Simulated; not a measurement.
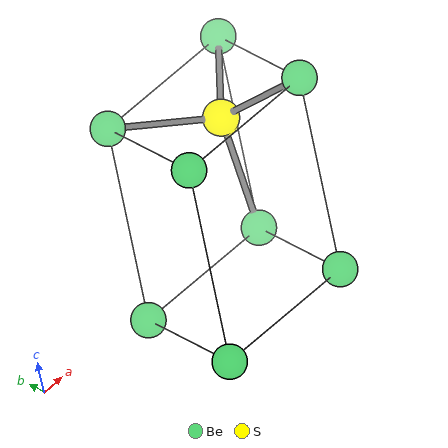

System: substitution (removed Be, added Li) in BeS. The picture shows the cell.

Structure:
```
CELL_PARAMETERS angstrom
0.00000 2.43810 2.43810
2.43810 0.00000 2.43810
2.43810 2.43810 0.00000
ATOMIC_POSITIONS crystal
Be 0.00000 0.00000 0.00000
S 0.75000 0.75000 0.75000
```

Computed with an electronic-structure code: charge states of a point defect in a periodic supercell, each relaxed, energies over the elements' standard states with the Fermi level at the host's valence band top, point-charge and potential alignment terms added, no band filling term, levels over that top; plane waves with PAW datasets; energies extrapolated to zero smearing. Level: PBE, allowed.

- host atoms in supercell: 32
- wave cutoff: 420 eV
- k mesh: 2×2×2
- occupations: Gaussian
- smearing width: 0.01 eV
- k shift: (0.5, 0.5, 0.5) (mesh steps)
- start displacement: 0 Å
- defect kind: substitution
- removed element: Be
- added element: Li
- defect place: (0, 0, 0) (fraction of the host cell vector)
- host gap: 3.145 eV
- static dielectric xx yy zz: (7.28, 7.28, 7.28)

Describe the result: the formation energy of each charge state against the Fermi level.

Of the charges run, −1 is the lowest at every Fermi level in the gap, so no transition level between them lies inside it. Of the charges run, the lowest is −1 at the valence band top, −1 at mid-gap and −1 at the conduction band bottom, 3.15 eV higher. With the Fermi level at mid-gap the formation energy is 0.1 eV against the elements' standard states.

| charge | formation energy with the Fermi level at the valence band top (eV) |
| --- | --- |
| +1 | 2.40 |
| 0 | 1.74 |
| −1 | 1.72 |

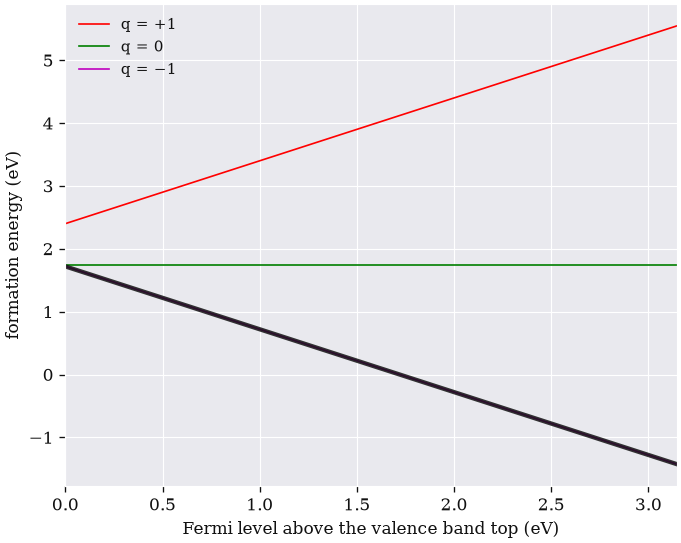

The thick line follows the lowest charge state; the axis spans the host's computed gap.

Caveats: charged cell in a neutralising background; coarse k mesh; fractional moment from partly filled bands; narrow smearing for a metal; potential alignment in doubt; small supercell; symmetry that the supercell leaves at the site kept.

Wall-clock times with 32 atoms in the input: PBE single point, 4.5 s; PBE relaxation (3 runs), 11 to 42 s each. They ran on 4 threads of Arm Neoverse V1. Launch command: `dft run input.yaml --threads 4 --pin off --max-ram 6144MiB --backend cpu --events-out ev --progress --plain --runs-dir out`. Each time covers all that its run computed. The machines were shared, and the program was a development build.
